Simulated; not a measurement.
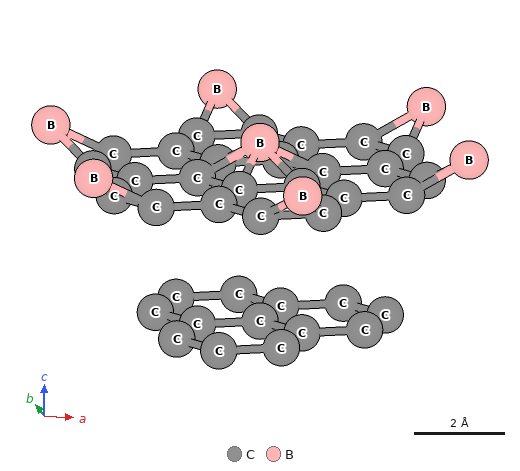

Starting structure of a slab of composition BC32 (cut from the P6_3/mmc phase). The picture is a ball-and-stick view of the atoms within 5.0 Å of the atom that moves most (axes of the 2 × 1 repeat of the cell, outlined in the plane, without the vacuum (origin shifted)), seen slightly off an axis.

Case: B put at a hollow C-C site. The slab is the (0 0 1) face of C with B on it. 16 atoms are held fixed.

Theory: DFT PBE+D3(BJ), scalar-relativistic, plane waves, PAW.

Input
```yaml
crystal:
  lattice:
    - [4.9299593294, 0.0, 0.0]
    - [-2.4649796647, 4.2694700189, 0.0]
    - [0.0, 0.0, 29.1076490176]
  atoms:
    - { symbol: C, position: [0.0, 0.0, 0.2920194699] }
    - { symbol: C, position: [0.0, 0.5, 0.2920194699] }
    - { symbol: C, position: [0.5, 0.0, 0.2920194699] }
    - { symbol: C, position: [0.5, 0.5, 0.2920194699] }
    - { symbol: C, position: [0.3333333333, 0.1666666667, 0.2920194618] }
    - { symbol: C, position: [0.3333333333, 0.6666666667, 0.2920194618] }
    - { symbol: C, position: [0.8333333333, 0.1666666667, 0.2920194618] }
    - { symbol: C, position: [0.8333333333, 0.6666666667, 0.2920194618] }
    - { symbol: C, position: [0.0, 0.0, 0.4077696722] }
    - { symbol: C, position: [0.0, 0.5, 0.4077696722] }
    - { symbol: C, position: [0.5, 0.0, 0.4077696722] }
    - { symbol: C, position: [0.5, 0.5, 0.4077696722] }
    - { symbol: C, position: [0.1666666667, 0.3333333333, 0.4077696641] }
    - { symbol: C, position: [0.1666666667, 0.8333333333, 0.4077696641] }
    - { symbol: C, position: [0.6666666667, 0.3333333333, 0.4077696641] }
    - { symbol: C, position: [0.6666666667, 0.8333333333, 0.4077696641] }
    - { symbol: C, position: [0.0, 0.0, 0.5235198743] }
    - { symbol: C, position: [0.0, 0.5, 0.5235198743] }
    - { symbol: C, position: [0.5, 0.0, 0.5235198743] }
    - { symbol: C, position: [0.5, 0.5, 0.5235198743] }
    - { symbol: C, position: [0.3333333333, 0.1666666667, 0.5235198662] }
    - { symbol: C, position: [0.3333333333, 0.6666666667, 0.5235198662] }
    - { symbol: C, position: [0.8333333333, 0.1666666667, 0.5235198662] }
    - { symbol: C, position: [0.8333333333, 0.6666666667, 0.5235198662] }
    - { symbol: C, position: [0.0, 0.0, 0.6392700766] }
    - { symbol: C, position: [0.0, 0.5, 0.6392700766] }
    - { symbol: C, position: [0.5, 0.0, 0.6392700766] }
    - { symbol: C, position: [0.5, 0.5, 0.6392700766] }
    - { symbol: C, position: [0.1666666667, 0.3333333333, 0.6392700685] }
    - { symbol: C, position: [0.1666666667, 0.8333333333, 0.6392700685] }
    - { symbol: C, position: [0.6666666667, 0.3333333333, 0.6392700685] }
    - { symbol: C, position: [0.6666666667, 0.8333333333, 0.6392700685] }
    - { symbol: B, position: [0.3333333333, 0.1666666667, 0.6646929474] }
basis:
  ecutwfc: 420
kpoints:
  mp_grid: { grid: [6, 6, 1] }
hamiltonian:
  xc: pbe
  dispersion: d3bj
scf:
  occupations: { method: gaussian, width: 0.1 }
output:
  forces: true
  eigenvalues: true
  write_density: true
  write_potential: true
  elf: true
  volumetric_format: npy
relax:
  adjacent_minimum: "off"
  f_tol: 0.03
  max_steps: 70
  constraints: [{ sites: [0, 1, 2, 3, 4, 5, 6, 7, 8, 9, 10, 11, 12, 13, 14, 15] }]
efield:
  axis: 3
  dipole_correction: true
  ramp_width: 0.04
```

Run as
```bash
dft run input.yaml --threads 4 --pin off --max-ram 10240MiB --backend cpu --events-out ev --progress --plain --runs-dir out
```

### Predict the outcome.

B33 moves most: 1.02 Å along the normal (+c). By element the largest moves are B 1.02 Å, C 0.03 Å. The lattice vectors keep their values. Some distances before and after: C25–B33 1.604 → 2.290 Å, C25–C29 1.423 → 1.429 Å. The energy falls by 3.859 eV per cell of the calculation in 8 geometry steps. Largest force component: 7.6 eV/Å at the start, 0.003 eV/Å at the end. Cost: 38 s on 4 threads of AMD EPYC 9R45 96-Core Processor (Zen 5), on a shared host, peak memory 1.6 GiB.

After the run, drawn alike:

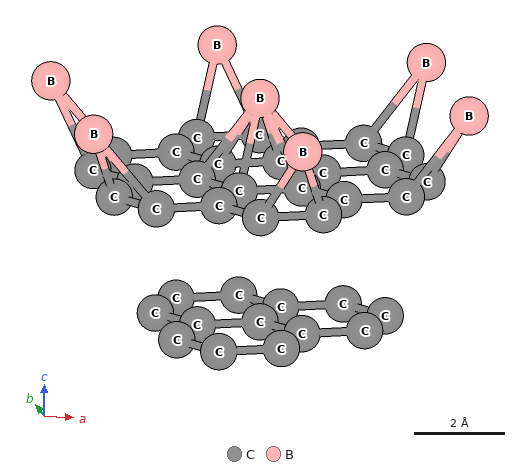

Limits of the set-up: the periodic images lie only 4.9 Å apart, so the values are limited by the cell's size.
